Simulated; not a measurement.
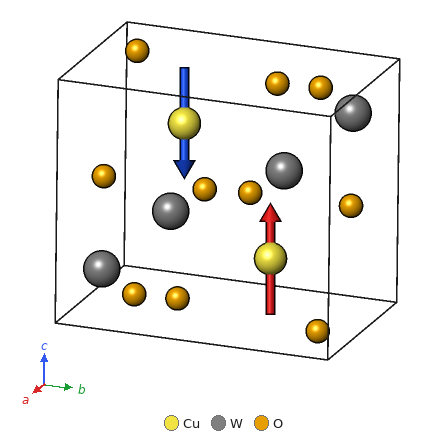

The image is a spheres-only drawing of a crystal, viewed slightly off an axis. The edges of the simulation cell are marked. Arrows are the site magnetic moments above 0.25 μB (those induced on non-metal atoms are left out); longer means larger, and red and blue are up and down (without spin-orbit coupling the axis itself is arbitrary).

This is the lowest state found for CuWO₄. Level of theory and settings: unnamed code, DFT, PAW plane waves, PBE, plane waves to 420 eV, Brillouin-zone sampling on a 4×3×4 mesh, Fermi-Dirac smearing of 0.015 eV, collinear spins.

Question: Read the magnetic state from the picture.

Answer: Antiferromagnetic (within this cell). Site moments: 1 Cu +0.6 μB and 1 Cu −0.6 μB. The net spin moment of the whole cell is 0.0 μB.

Provenance: a measured structure from the Crystallography Open Database, scaled to 99.8 % of the listed volume; not relaxed. A calculation with the program used it as input.

At this level of theory the cell isn't at rest (compressed, at 8 GPa), so its distances can differ from those at equilibrium, the more so the softer the solid, and its magnetic state may change on relaxation.

Cost: the run behind this (12 atoms in its input) needed 1.9 min on 2 threads (processor not recorded). The program was a development build.
